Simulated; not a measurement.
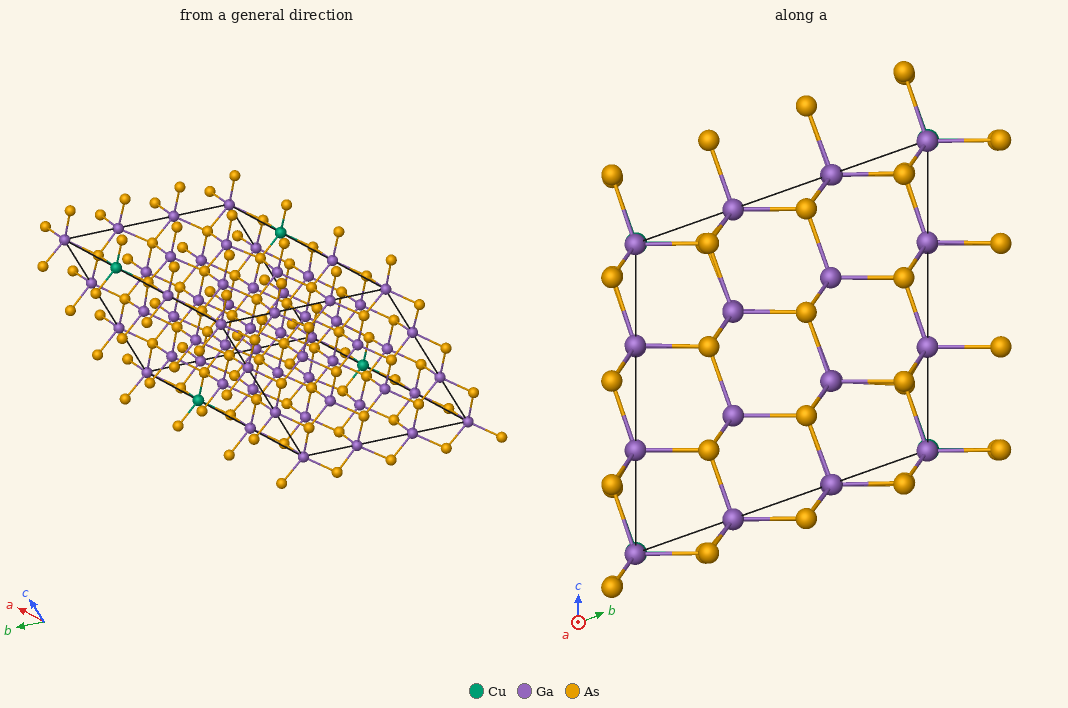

This ball-and-stick model is shown from a general direction and along the a axis. Thin lines show the simulation cell, with boundary atoms drawn in all their periodic places. Some neighbours outside the box are added.

The composition is Ga$_{26}$CuAs$_{27}$.

### Give the coordination environment of Cu.

Each Cu has four As in a tetrahedral arrangement.

### To which atoms is each Ga bonded?

Each Ga has four As in a tetrahedral arrangement.

### Is the bonded network molecular, chain-like, layered or three-dimensional?

The bonds build a three-dimensional framework.

It goes back to a structure listed in the Materials Project, repeated into a supercell with a point defect put in. The atoms were relaxed in a fixed cell with the program, DFT LDA, scalar-relativistic, plane waves, PAW.

A run of the LDA relaxation behind this (54 atoms in its input) took 4.2 min of wall time on 8 threads of Intel Xeon 6975P-C (Granite Rapids), with a peak memory of 15 GiB. The host was shared, so the time is rough. The program was a development build.
